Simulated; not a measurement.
**Geometry relaxation, with input and output: SnO**

The run: geometry relaxation of SnO (8 atoms in the cell). Method and program: DFT r2SCAN, scalar-relativistic, plane waves, PAW, no spin polarisation.

The structure derives from a Materials Project entry. Figures and captions count atoms from 1; the log counts them from 0 in places.

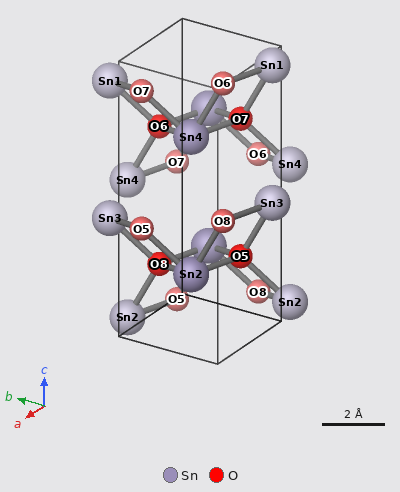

Fig. 1: The structure as given in the input (ball-and-stick view of the cell of the calculation, seen at an oblique angle; neighbours outside the cell are drawn fainter; atoms are numbered from 1 in the order of the input). Near neighbours in the crystal (not all of them lie inside the picture): Sn has 4 O at 2.22 Å; O has 4 Sn at 2.22 Å.

**Summary**

| quantity | value |
| --- | --- |
| outcome | converged |
| space group (tolerance 0.01 Å) | P4/nmm (129) |
| electrons treated | 80 |
| free energy | −26429.3845 eV |
| Fermi energy | 9.827 eV |
| gap on the k-point mesh | 0.37 eV |
| pressure | 0.01 GPa |
| final volume | 143.26 Å³ |
| largest force (length of the vector) at the end | 0.003 eV/Å |
| final cell | a = 3.808 Å, b = 3.808 Å, c = 9.881 Å, α = 90.00°, β = 90.00°, γ = 90.00° |
| hardware | 2 threads of Arm Neoverse V1, 24 GiB of memory available, shared host |
| wall time | 1.9 min (CPU time 3.6 min) |
| peak memory | 1 GiB |

**Input**
```yaml
crystal:
  lattice:
    - [2.6923937315, -2.6923902828, 0.0]
    - [2.6923937315, 2.6923902828, 0.0]
    - [0.0, 0.0, 9.8813502362]
  atoms:
    - { symbol: Sn, position: [0.7500922672, 0.2499077328, 0.8660960289] }
    - { symbol: Sn, position: [0.2499077328, 0.7500922672, 0.1339039711] }
    - { symbol: Sn, position: [0.7499077328, 0.2500922672, 0.3660960289] }
    - { symbol: Sn, position: [0.2500922672, 0.7499077328, 0.6339039711] }
    - { symbol: O, position: [0.249899184, 0.250100816, 0.25] }
    - { symbol: O, position: [0.750100816, 0.749899184, 0.75] }
    - { symbol: O, position: [0.250100816, 0.249899184, 0.75] }
    - { symbol: O, position: [0.749899184, 0.750100816, 0.25] }
basis:
  ecutwfc: 500
kpoints:
  mp_grid: { grid: [10, 10, 4] }
hamiltonian:
  xc: r2scan
scf:
  occupations: { method: gaussian, width: 0.02 }
output:
  forces: true
  stress: true
  eigenvalues: true
  write_density: true
  write_potential: true
  elf: true
  volumetric_format: npy
relax:
  adjacent_minimum: "off"
  f_tol: 0.005
  max_steps: 80
  cell: { stress_tol: 0.05 }
```

Command:
```bash
dft run input.yaml --threads 2 --pin off --max-ram 5120MiB --backend cpu --events-out ev --progress --plain --runs-dir out
```

**Output**
```
Engine: dft, aarch64-unknown-linux-gnu
Pseudopotentials: kind: paw
Pseudopotential: Sn, paw, valence charge 14, recommended cutoff 500 eV (meta_gga), Sn.paw
Pseudopotential: O, paw, valence charge 6, recommended cutoff 500 eV (meta_gga), O.paw
Functional definition: r2SCAN
  parameter k0 = 0.174
  parameter k1 = 0.065
  parameter a1 = 4.9479
  exchange = r2scan_x(k0 = k0, k1 = k1, a1 = a1)
  correlation = r2scan_c
Crystal: 8 atoms, lattice volume = 143.259 Å³
Basis set: ecut = 500 eV, 3621 PW (Γ), exchange–correlation on 120×120×300 points (64 copies of the dense FFT grid, shifted against one another)
Bands: 48, of which v1, the nominal top of the filled ones, is band 40 counted from 1 (39 counted from 0)
Symmetry: 8 space group operations
Space group: Cmce (ITA 64), of the structure as read, at distance tolerance 5.2e-5 Å
k-points: 93 of 400
Non-local potential: Sn, projectors of the file, l = 0: 2, l = 1: 2, l = 2: 2, l = 3: 2
Non-local potential: O, projectors of the file, l = 0: 2, l = 1: 2, l = 2: 1
PAW form: soft (Blöchl's): semilocal exchange-correlation on the pseudo side does not see the compensation charge
PAW frozen core: Sn, regenerated for the run's functional (the file was generated under x = pbe(κ = 0.804, μ = 0.2195149727645171), c = pbe(β = 0.06672455060314922))
PAW frozen core: O, regenerated for the run's functional (the file was generated under x = pbe(κ = 0.804, μ = 0.2195149727645171), c = pbe(β = 0.06672455060314922))
PAW one-centre angular grid: Sn, 590 points (default); XC on 249 of its mesh's 2787 points in the sphere
PAW one-centre angular grid: O, 302 points (default); XC on 160 Gauss nodes
Initial density: superposition of atomic densities (neutral atoms: chi_scale 0, normalization atom), corrected by the library's trained network
Initial wavefunctions: pseudopotential atomic-orbital guess
Functional: x = r2scan, c = r2scan; τ floored in thin density (d = 2e-4 eV/Å³)
SCF iter   1: F=—  HF=-26429.224998 eV  |F-HF|=—  |Δ(HF+E_count)|=         —  Δρ=8.09e-3  dr2=8.34e-2  dr2_τ=2.30e-1  ethr=1.77e-3  ⟨swp⟩=6.4  Hψ=17233  notcnv=0  defer=4
preconditioner: auto → Resta (q_TF=auto, 2.476 Å⁻¹)  ε∞=3.1  [insulator: Δε(μ)=0.355 eV  Ē_g=19.063 eV  σ=0.020 eV  W_gap=1.00  n_scr=38 (ndim 8)  ℏωp=27.7 eV  f_vac=0.024  D(μ)=0.00/eV (n_scr^D=0)  ε∞_Penn≈3.1]
SCF iter   2: F=—  HF=-26429.383357 eV  |F-HF|=—  |Δ(HF+E_count)|=   1.58e-1  Δρ=4.90e-3  dr2=2.02e-2  dr2_τ=1.62e-3  ethr=1.04e-4  ⟨swp⟩=3.0  Hψ=7901  notcnv=0  defer=290
SCF iter   3: F=—  HF=-26429.384265 eV  |F-HF|=—  |Δ(HF+E_count)|=   9.08e-4  Δρ=1.07e-3  dr2=1.34e-3  dr2_τ=1.83e-4  ethr=2.53e-5  ⟨swp⟩=3.0  Hψ=8202  notcnv=0  defer=290
SCF iter   4: F=—  HF=-26429.384519 eV  |F-HF|=—  |Δ(HF+E_count)|=   2.54e-4  Δρ=2.72e-4  dr2=1.01e-4  dr2_τ=7.83e-6  ethr=1.67e-6  ⟨swp⟩=2.0  Hψ=5957  notcnv=0  defer=290
SCF iter   5: F=—  HF=-26429.384542 eV  |F-HF|=—  |Δ(HF+E_count)|=   2.29e-5  Δρ=1.31e-4  dr2=2.57e-5  dr2_τ=1.63e-6  ethr=1.27e-7  ⟨swp⟩=2.0  Hψ=5930  notcnv=0  defer=290
SCF iter   6: F=—  HF=-26429.384541 eV  |F-HF|=—  |Δ(HF+E_count)|=   1.36e-6  Δρ=2.93e-5  dr2=1.28e-6  dr2_τ=4.11e-8  ethr=3.21e-8  ⟨swp⟩=2.0  Hψ=5740  notcnv=0  defer=290
SCF iter   7: F=-26429.384541 eV  HF=-26429.384541 eV  |F-HF|=4.49e-8  |Δ(HF+E_count)|=   2.65e-7  Δρ=6.90e-6  dr2=6.74e-8  dr2_τ=2.03e-9  ethr=1.25e-10  ⟨swp⟩=13.4  Hψ=34952  notcnv=0
SCF 1 converged in 7 iterations: F = -26429.384541 eV  dr2 = 6.74e-8
  greatest PAW one-centre occupation: 0.994 electrons in one spin orbital (limit 2), on the Sn atom at site 3 (counted from 0), in its partial waves of l = 2
relax step   1: F+E_penalty+E_count = -26429.38454116 eV  Δ(F+E_penalty+E_count) = +0.000e0 eV  max|allowed force component| = 2.590e-3 eV/Å  Δτ_max = 0.0000 Å  P = +0.006 GPa  Ω = 143.259 Å³  (7 SCF iters, dr2 threshold 1.00e-7 eV, accepted)
Initial density: handed on by an earlier stage of this run
Initial wavefunctions: pseudopotential atomic-orbital guess (no wavefunctions were taken with the density)
iter 1 solved again at ethr=1.36e-7 eV; its pass at ethr=3.10e-3 eV (dr2=1.09e-4 eV) is discarded
SCF iter   1: F=—  HF=-26429.384541 eV  |F-HF|=—  |Δ(HF+E_count)|=         —  Δρ=6.27e-6  dr2=5.69e-8  dr2_τ=1.46e-9  ethr=1.36e-7  ⟨swp⟩=3.2  Hψ=28677  notcnv=0
preconditioner: auto → Resta (q_TF=auto, 2.476 Å⁻¹)  ε∞=3.1  [insulator: Δε(μ)=0.369 eV  Ē_g=19.041 eV  σ=0.020 eV  W_gap=1.00  n_scr=38 (ndim 8)  ℏωp=27.7 eV  f_vac=0.022  D(μ)=0.00/eV (n_scr^D=0)  ε∞_Penn≈3.1]
SCF iter   2: F=—  HF=-26429.384541 eV  |F-HF|=—  |Δ(HF+E_count)|=   2.95e-7  Δρ=4.03e-6  dr2=2.64e-8  dr2_τ=4.52e-10  ethr=7.11e-11  ⟨swp⟩=3.0  Hψ=9386  notcnv=0
SCF iter   3: F=—  HF=-26429.384541 eV  |F-HF|=—  |Δ(HF+E_count)|=   3.23e-8  Δρ=1.72e-6  dr2=5.72e-9  dr2_τ=4.29e-10  ethr=3.30e-11  ⟨swp⟩=2.0  Hψ=5952  notcnv=0
SCF iter   4: F=—  HF=-26429.384541 eV  |F-HF|=—  |Δ(HF+E_count)|=  6.26e-10  Δρ=1.13e-6  dr2=1.11e-9  dr2_τ=2.34e-10  ethr=7.15e-12  ⟨swp⟩=2.0  Hψ=6296  notcnv=0
SCF iter   5: F=—  HF=-26429.384541 eV  |F-HF|=—  |Δ(HF+E_count)|=  7.28e-12  Δρ=2.70e-7  dr2=1.61e-10  dr2_τ=8.69e-12  ethr=1.39e-12  ⟨swp⟩=2.0  Hψ=6324  notcnv=0
SCF iter   6: F=-26429.384541 eV  HF=-26429.384541 eV  |F-HF|=1.46e-11  |Δ(HF+E_count)|=  4.37e-11  Δρ=6.06e-8  dr2=9.00e-12  dr2_τ=8.13e-14  ethr=1.00e-12  ⟨swp⟩=6.8  Hψ=19541  notcnv=0
SCF 2 converged in 6 iterations: F = -26429.384541 eV  dr2 = 9.00e-12
  greatest PAW one-centre occupation: 0.994 electrons in one spin orbital (limit 2), on the Sn atom at site 1 (counted from 0), in its partial waves of l = 2
relax step   2: F+E_penalty+E_count = -26429.38454118 eV  Δ(F+E_penalty+E_count) = -1.928e-8 eV  max|allowed force component| = 2.624e-3 eV/Å  Δτ_max = 0.0000 Å  P = +0.006 GPa  Ω = 143.259 Å³  stress off target by 8.46e-3 GPa  SCF on the basis re-selected at this cell (its energy is not comparable with the rows above)  (6 SCF iters)
```

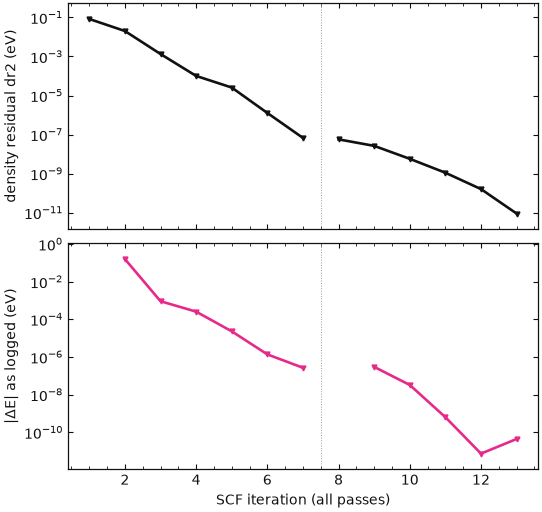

Fig. 2: Convergence of the self-consistent field: density residual dr2 and size of the energy change against the SCF iteration. The dotted lines part the SCF passes of the relaxation: geometry steps, rejected trials and re-solves on a re-selected basis. The passes take 7 and 6 iterations.

```
basis re-selected at this cell: Δ(F+E_penalty+E_count) = -1.928e-8 eV, ΔP = -0.000 GPa vs the last step (what re-selecting the basis moved, of the pressure what is left beyond the Pulay correction that the steps carried, after the strain that the cell walked since its last selection, with what the two solves' SCF thresholds leave and, on support functions, any second-order correction that the steps lacked; it is no measure of the basis error at this ecutwfc). This SCF's stress stands 8.46e-3 GPa from its target on what of the cell is left free (relax.cell.stress_tol is 5.00e-2 GPa) and its largest allowed force component is 2.62e-3 eV/Å (relax.f_tol is 5.00e-3 eV/Å): within both
SCF converged after 6 iterations
Free energy (F): -26429.384541 eV
Harris-Foulkes:  -26429.384541 eV  (|F-HF|=1.46e-11)
Internal energy: -26429.384541 eV  (E = F + TS)
E sigma→0 (E₀):  -26429.384541 eV
Fermi energy:    9.826639 eV
--- Per-component energies (eV) ---
  E_band       = -449.844190
  E_kinetic    = 1452.023955
  E_local      = -5541.410625  (includes V_loc(G=0)·N_el)
  E_nonlocal   = 59.960698
  E_hartree    = 2985.281462
  E_xc         = -1793.177715
  E_vxc        = -840.022864  (∫ρ·V_xc dr)
  E_paw        = -17277.897454  (= ΣΔE_a)
  E_vpaw       = -1603.727619  (= ΣTr[D̂ρ^β])
  E_aug_tail   = 0.003979  (compensation charges beyond the density's cutoff)
  E_vtau       = 52.765266  (kinetic-family band-sum trace: ∫τ·v_τ [+ j·A + Jᵃ·Aᵃ] dr)
  E_ewald      = -6316.982356
  E_core_change = 2.813516  (= ΣΔE_core)
  E_smearing   = -0.000000  (= −TS)
  E_closure    = -0.000000  (closes the sum)
  Σ components = -26429.384541   (vs F -26429.384541, Δ=0.00e0)
--- Forces (eV/Å), atoms counted from 1 ---
  atom   1  Sn     0.00000000     0.00010122     0.00262373
  atom   2  Sn     0.00000000    -0.00010122    -0.00262373
  atom   3  Sn     0.00000000    -0.00010122     0.00262373
  atom   4  Sn     0.00000000     0.00010122    -0.00262373
  atom   5  O      0.00000000    -0.00042997     0.00000000
  atom   6  O      0.00000000     0.00042997     0.00000000
  atom   7  O      0.00000000     0.00042997    -0.00000000
  atom   8  O      0.00000000    -0.00042997     0.00000000
  max |Σ_I F_I| component: 4.34e-19 eV/Å
--- Stress (GPa, compression-positive) ---
        0.008235       0.000000       0.000000
        0.000000       0.008463       0.000000
        0.000000       0.000000       0.000842
  P = ⅓ Tr σ = 0.0058 GPa (0.058 kbar)
--- Band table (eV; the first three rows and the last of 93) ---
  k-point 0: bands = ["-13.3284", "-13.3156", "-12.7952", "-12.7819", "-12.7655", "-12.7655", "-12.7365", "-12.7361", "-12.7361", "-12.7233", "-12.7072", "-12.7054", "-12.6981", "-12.6871", "-12.6856", "-12.6849", "-12.6738", "-12.6738", "-12.6419", "-12.6419", "-11.8769", "-11.8455", "-9.1901", "-9.1898", "0.2205", "1.6317", "2.8109", "2.9721", "2.9721", "3.0642", "3.0642", "5.7358", "5.7880", "6.0787", "6.0787", "6.0927", "6.0927", "6.3978", "7.1318", "9.6424", "11.6775", "12.0155", "12.9473", "12.9473", "13.5359", "14.0459", "14.6672", "14.6672"]
  k-point 1: bands = ["-13.3265", "-13.3175", "-12.7932", "-12.7838", "-12.7622", "-12.7622", "-12.7420", "-12.7420", "-12.7350", "-12.7259", "-12.7071", "-12.7058", "-12.6954", "-12.6868", "-12.6863", "-12.6857", "-12.6675", "-12.6675", "-12.6455", "-12.6455", "-11.8723", "-11.8501", "-9.1900", "-9.1899", "0.3431", "1.2313", "2.9852", "2.9852", "3.0504", "3.0504", "3.3748", "5.5188", "5.7434", "5.7802", "6.0810", "6.0810", "6.0909", "6.0909", "7.9588", "9.4670", "11.6337", "11.8331", "13.0942", "13.0942", "13.7169", "14.1517", "14.1528", "14.1528"]
  k-point 2: bands = ["-13.3221", "-13.3221", "-12.7884", "-12.7884", "-12.7532", "-12.7532", "-12.7532", "-12.7532", "-12.7310", "-12.7310", "-12.7065", "-12.7065", "-12.6904", "-12.6904", "-12.6862", "-12.6862", "-12.6553", "-12.6553", "-12.6553", "-12.6553", "-11.8612", "-11.8612", "-9.1899", "-9.1899", "0.6983", "0.6983", "3.0175", "3.0175", "3.0175", "3.0175", "4.3913", "4.3913", "5.7617", "5.7617", "6.0861", "6.0861", "6.0861", "6.0861", "8.8852", "8.8852", "11.6330", "11.6330", "13.5172", "13.5172", "13.5172", "13.5172", "14.0602", "14.0602"]
  k-point 92: bands = ["-13.2435", "-13.2435", "-13.2435", "-13.2435", "-12.7523", "-12.7523", "-12.7523", "-12.7523", "-12.7157", "-12.7157", "-12.7157", "-12.7157", "-12.6469", "-12.6469", "-12.6469", "-12.6469", "-12.6302", "-12.6302", "-12.6302", "-12.6302", "-10.0958", "-10.0958", "-10.0958", "-10.0958", "0.2713", "0.2713", "0.2713", "0.2713", "3.9135", "3.9135", "3.9135", "3.9135", "6.7665", "6.7665", "6.7665", "6.7665", "7.1864", "7.1864", "7.1864", "7.1864", "10.8253", "10.8253", "10.8254", "10.8254", "15.0554", "15.0554", "15.0554", "15.0554"]
--- Relaxed structure (1 steps of the walk, 1 accepted, 1 SCFs on fresh bases) ---
  F+E_penalty+E_count = -26429.38454118 eV   max|allowed force component| = 2.624e-3 eV/Å   (the final SCF, on the basis selected at the relaxed cell)
  cell:  # Å, volume = 143.2593 Å³
    - [2.6923937315, -2.6923902828, 0.0]
    - [2.6923937315, 2.6923902828, 0.0]
    - [0.0, 0.0, 9.8813502362]
  atoms:
    - { symbol: Sn, position: [0.7500922671999999, 0.24990773280000006, 0.8660960288999999] }
    - { symbol: Sn, position: [0.24990773280000006, 0.7500922671999999, 0.13390397109999996] }
    - { symbol: Sn, position: [0.7499077328, 0.2500922672, 0.3660960289] }
    - { symbol: Sn, position: [0.2500922672, 0.7499077328, 0.6339039711] }
    - { symbol: O, position: [0.249899184, 0.250100816, 0.24999999999999997] }
    - { symbol: O, position: [0.7501008159999998, 0.749899184, 0.7499999999999999] }
    - { symbol: O, position: [0.250100816, 0.249899184, 0.7499999999999999] }
    - { symbol: O, position: [0.749899184, 0.7501008159999998, 0.24999999999999997] }
```

**Trajectory as extended XYZ (Å, eV, eV/Å), 2 frames, from step=1 to step=2**
```
8
Lattice="2.6924 -2.6924 0.0000 2.6924 2.6924 0.0000 0.0000 0.0000 9.8813" Properties=species:S:1:pos:R:3:forces:R:3 step=1 energy=-26429.38454 pressure_GPa=0.01
Sn    2.6924   -1.3467    8.5582    0.0000   0.0001   0.0026
Sn    2.6924    1.3467    1.3232    0.0000  -0.0001  -0.0026
Sn    2.6924   -1.3457    3.6175    0.0000  -0.0001   0.0026
Sn    2.6924    1.3457    6.2638    0.0000   0.0001  -0.0026
O     1.3462    0.0005    2.4703    0.0000  -0.0004   0.0000
O     4.0386   -0.0005    7.4110    0.0000   0.0004   0.0000
O     1.3462   -0.0005    7.4110    0.0000   0.0004   0.0000
O     4.0386    0.0005    2.4703    0.0000  -0.0004   0.0000
8
Lattice="2.6924 -2.6924 0.0000 2.6924 2.6924 0.0000 0.0000 0.0000 9.8813" Properties=species:S:1:pos:R:3:forces:R:3 step=2 energy=-26429.38454 pressure_GPa=0.01
Sn    2.6924   -1.3467    8.5582    0.0000   0.0001   0.0026
Sn    2.6924    1.3467    1.3232    0.0000  -0.0001  -0.0026
Sn    2.6924   -1.3457    3.6175    0.0000  -0.0001   0.0026
Sn    2.6924    1.3457    6.2638    0.0000   0.0001  -0.0026
O     1.3462    0.0005    2.4703    0.0000  -0.0004   0.0000
O     4.0386   -0.0005    7.4110    0.0000   0.0004   0.0000
O     1.3462   -0.0005    7.4110    0.0000   0.0004   0.0000
O     4.0386    0.0005    2.4703    0.0000  -0.0004   0.0000
```

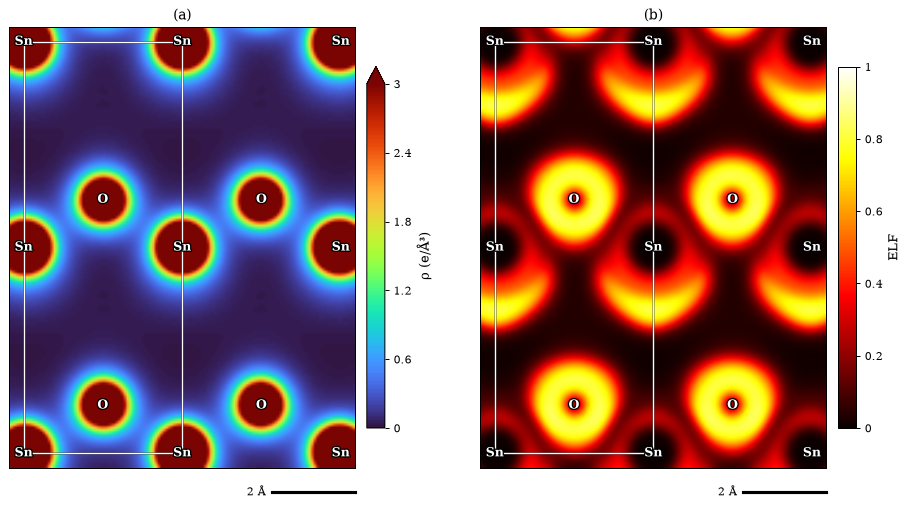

Fig. 3: (a) valence electron density; (b) electron localisation function on the (010) plane of the calculation cell. Sn–O (2.22 Å): ρ is about 0.47 e/Å³ halfway; the ELF is about 0.20 at the midpoint. Away from the nuclei the density in this plane falls to 0.02 e/Å³ at its lowest. In a PAW calculation such maps are meaningful between the atoms, not at the nuclei.

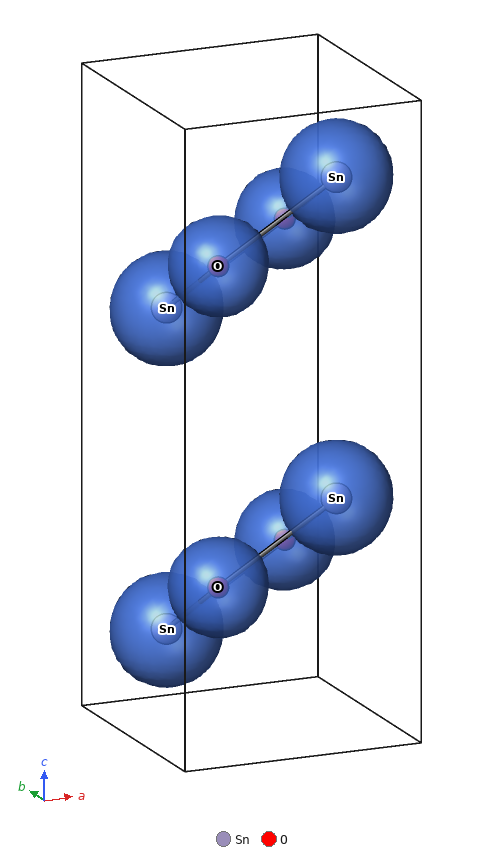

Fig. 4: Isosurface of the valence charge density (pseudo) at 1 e/Å³ (blue), seen at an oblique angle. Sticks mark near contacts. The outline is the calculation cell. At this value the density breaks into separate islands; it holds about 70 % of the electrons treated as valence (semicore included). It is pinched off along the Sn–O (2.22 Å) contacts. On the grid the lowest density along these lines, outside the cores, is 0.47 e/Å³ (Sn–O, 2.22 Å).
